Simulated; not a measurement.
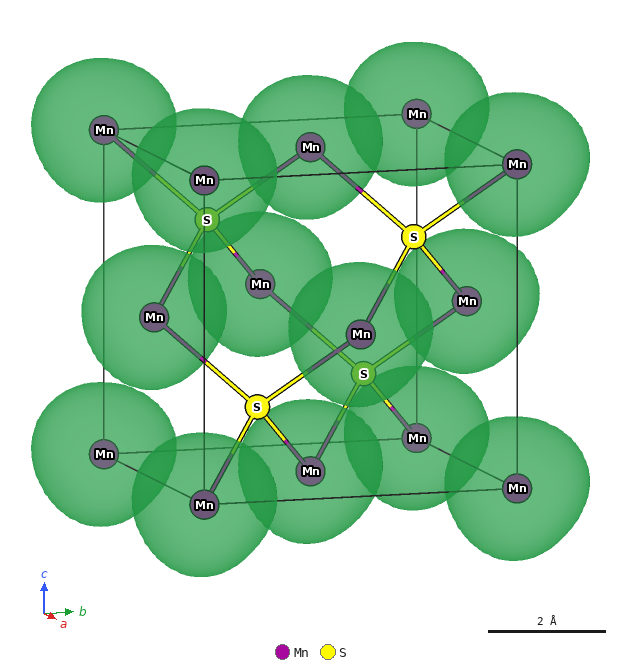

Figure. MnS. Isosurface of the spin density at +0.06 e/Å³ (green), seen slightly off an axis. Sticks mark near contacts.

Space group F-43m; the SCF solution may not be the lowest one; the program warned that another magnetic order may lie lower; spin-polarised.

These are results of DFT r2SCAN, scalar-relativistic, plane waves, PAW, not measurements.

```yaml
crystal:
  lattice:
    - [0.00000, -5.64671, 0.00000]
    - [5.64671, 0.00000, 0.00000]
    - [0.00000, 0.00000, 5.64671]
  atoms:
    - { symbol: Mn, position: [0.50000, 0.50000, 0.00000] }
    - { symbol: Mn, position: [0.00000, 0.00000, 0.00000] }
    - { symbol: Mn, position: [0.50000, 0.00000, 0.50000] }
    - { symbol: Mn, position: [0.00000, 0.50000, 0.50000] }
    - { symbol: S, position: [0.75000, 0.25000, 0.25000] }
    - { symbol: S, position: [0.25000, 0.75000, 0.25000] }
    - { symbol: S, position: [0.75000, 0.75000, 0.75000] }
    - { symbol: S, position: [0.25000, 0.25000, 0.75000] }
```

### Which atoms carry the moments, and with what signs?

The largest spin moments sit on Mn: +4.3 μB (×4) in one cell of 8 atoms, with smaller moments on other sites: S (up to +0.10 μB): parallel main moments (a ferromagnetic arrangement) in this solution. The cell of the calculation (4 atoms) carries 10.0 μB of net spin moment.

A run of the r2SCAN single point behind this (4 atoms in its input) took 2.4 min of wall time on one thread of Arm Neoverse V1, with a peak memory of 0.69 GiB. Command: `dft run input.yaml --threads 1 --pin off --max-ram 2560MiB --backend cpu --events-out ev --progress --plain --runs-dir out`. The host was shared, and the program was a development build.
